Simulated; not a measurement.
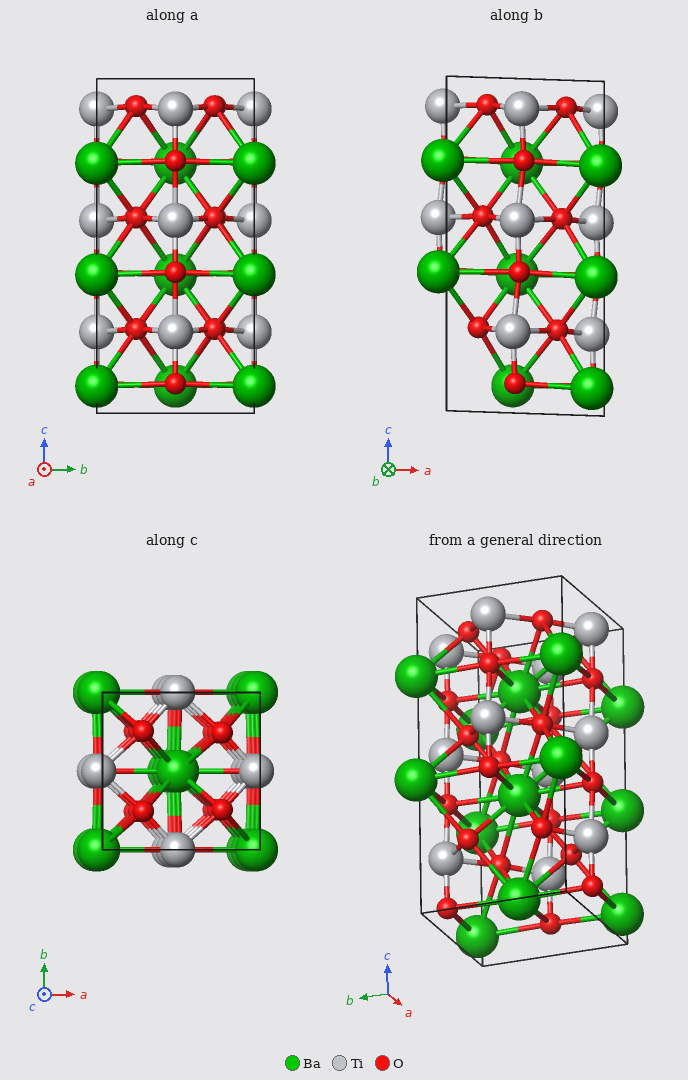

Ball-and-stick drawing of the structure, looking along the a axis, along the b axis, along the c axis and from a general direction. The outline marks the conventional unit cell.

Unit-cell dimensions: a = 5.70 Å, b = 5.68 Å, c = 12.08 Å, α = 90.00°, β = 91.96°, γ = 90.00°.

The composition is BaTiO3.

What are the crystal system and the lattice centring?

Answer. Base-centred monoclinic.

Give the coordination environment of Ba.

Answer. Each Ba has twelve O at about 2.6 to 3.1 Å.

Describe the bonded network.

Answer. The bonds build a three-dimensional framework.

The structure was taken from a structure as deposited in the Crystallography Open Database. The cell was then strained or its atoms displaced on purpose. It was run through an electronic-structure code as a DFT input.

At this level of theory the run's own cell isn't at rest (force components up to 1.5 eV/Å), so its distances can differ from those at equilibrium, the more so the softer the solid.

Timing: the r2SCAN single point behind this (15 atoms in its input) needed 19 s on 2 threads of Intel Xeon 6975P-C (Granite Rapids), with a peak memory of 0.97 GiB. The host was shared, and the program was a development build.
